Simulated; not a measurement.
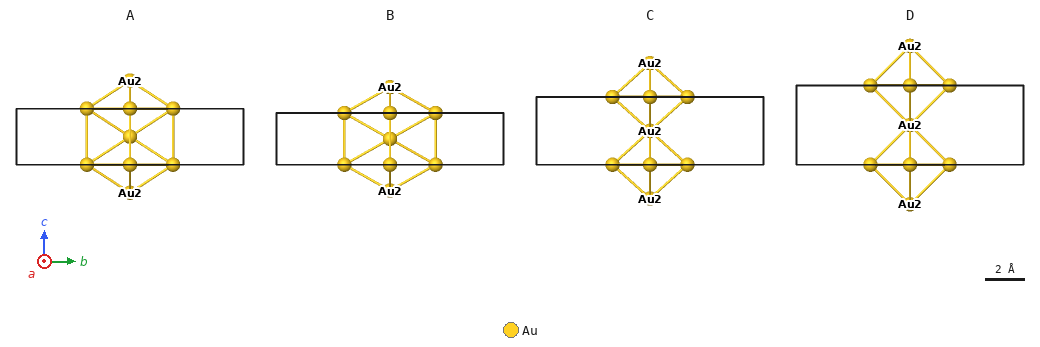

4 geometries from one relaxation of a wire of composition Au, in shuffled order. Style: ball-and-stick. Shown: the cell of the calculation, with the vacuum cut short, along the a axis.

Case: wire along [0 0 1], 4 atoms a period.

Method: DFT PBE, scalar-relativistic, plane waves, PAW. (plane-wave cutoff 420 eV; k-point mesh 1 × 1 × 13; occupations gaussian; smearing width 0.05 eV; no spin polarisation; cell relaxed at fixed a, b, alpha, beta, gamma; force threshold 0.02 eV/Å; at most 45 steps)

Order the frames from highest to lowest energy.

D, C, A, B. They are steps 0, 4, 7, 13, at +2.223 eV per cell of the calculation, +1.314 eV per cell of the calculation, +0.351 eV per cell of the calculation relative to the last. The atom that moves furthest relative to the layer's centre is an Au atom (0.43 Å). Along the periodic axis the drawn cell goes c 4.158 → 2.713 Å (−34.7 %). Among the contacts that change: Au–Au 4.158 → 2.713 Å, Au–Au 2.940 → 3.644 Å, Au–Au 2.940 → 2.766 Å, Au–Au 2.940 → 2.819 Å. Among the angles between lasting bonds that change: Au–Au–Au 90.0° → 57.5°, Au–Au–Au 90.0° → 58.7°, Au–Au–Au 90.0° → 119.9°. The energy falls by 2.223 eV per cell of the calculation in 12 accepted moves (13 points after the start). Largest force component: 1.4 eV/Å at the start, 0.0036 eV/Å at the end. The SCF was repeated once at an unchanged geometry on a basis and grid sized afresh for the cell, which shifted the energy by 4.2 meV per cell of the calculation at most.

Limits of the set-up: the k-point mesh may be coarse for a cell with partly filled bands.

Cost: the PBE cell relaxation behind this (4 atoms in its input) took 53 s of wall time on 4 threads of Intel Xeon Platinum 8488C (Sapphire Rapids), with a peak memory of 1.1 GiB. Command: `dft run input.yaml --threads 4 --pin off --max-ram 11264MiB --backend cpu --events-out ev --progress --plain --runs-dir out`. The host was shared, so the time is rough. The program was a development build.
